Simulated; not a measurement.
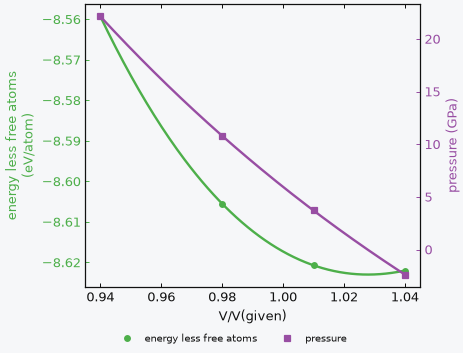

**Figure.** Energy less free atoms and pressure against V/V(given) for TiO₂, space group I4_1/amd (No. 141).

V(given) is 11.36 Å³/atom.

The energy less free atoms falls from −8.5593 eV/atom at V/V(given) 0.94 to −8.6220 eV/atom at 1.04. The pressure falls from 22.1 GPa at V/V(given) 0.94 to −2.4 GPa at 1.04, and changes sign near 1.03.

Calculation: periodic Kohn-Sham DFT of a crystal at fixed atoms, scaled to the stated factor times the given cell; pressure positive in compression, energy less spherical unpolarised free atoms. Level: PBE.

method all-electron LAPW; relativity scalar; k mesh 13×13×13; occupations Fermi–Dirac; smearing width 0.08 eV; basis error target 1 (meV/atom); nucleus Gaussian.

Cell as given: a = 5.458 Å, b = 5.458 Å, c = 5.458 Å, α = 139.43°, β = 139.43°, γ = 58.73°; 6 atoms.

Keep in mind: the atomic fractions, and in a volume scan the shape, are frozen while scaling, which makes layered, chain and framework solids too stiff.

Run times: 4 timed runs behind this (inputs of 6 atoms) took 78 to 92 s of wall time each, on 2 threads of Intel Xeon 6975P-C (Granite Rapids). The hosts were shared with other jobs. The program was a development build.
